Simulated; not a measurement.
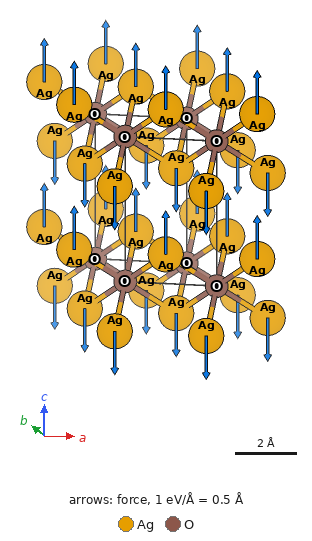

Starting geometry of solid Ag2O (built on the Ag2O-type type) with the computed forces as blue arrows. The picture is a ball-and-stick view of the cell of the calculation, seen slightly off an axis.

All numbers below come from DFT PBEsol, scalar-relativistic, plane waves, PAW. Settings: plane-wave cutoff 420 eV; k-point mesh 12 × 12 × 6; occupations gaussian; smearing width 0.05 eV; no spin polarisation; cell and atoms relaxed; force threshold 0.01 eV/Å; at most 60 steps.

Question: Is this structure relaxed? If not, where do the atoms go?

Answer: It isn't relaxed: the largest force vector, on Ag atoms, is 3.03 eV/Å. The atoms end up moving mostly along the starting forces (cosine between the two patterns 1.00). The largest moves relative to the cell, 0.20 Å, are those of Ag atoms. O stays in place. The drawn cell changes as follows: a = b 3.082 → 3.084 Å (+0.1 %), c 4.957 → 4.982 Å (+0.5 %); the volume changes by +0.6 %. Among the contacts that change: Ag–Ag 3.051 → 2.742 Å, Ag–O 2.169 → 2.296 Å. Bond angles that change, for instance: Ag–O–Ag 89.4° → 95.6°, O–Ag–O 90.6° → 84.4°, Ag–O–Ag 90.6° → 84.4°. The space group stays P-3m1 (No. 164). Over 5 accepted moves (6 points after the start) the energy falls by 217 meV per atom. The largest force component goes from 3 to 0.00032 eV/Å. The pressure goes from 14.40 to 0.02 GPa. At 1 point the geometry stayed and the basis and grid were re-selected for the new cell (energy shift of 0.2 meV per atom at most each time).

Time and hardware: the PBEsol cell relaxation behind this (3 atoms in its input) took 20 s on 4 threads of Arm Neoverse N1, with a peak memory of 0.41 GiB. Launch command: `dft run input.yaml --threads 4 --pin off --max-ram 4096MiB --backend cpu --events-out ev --progress --plain --runs-dir out`. The host was shared with other jobs. The program was a development build.
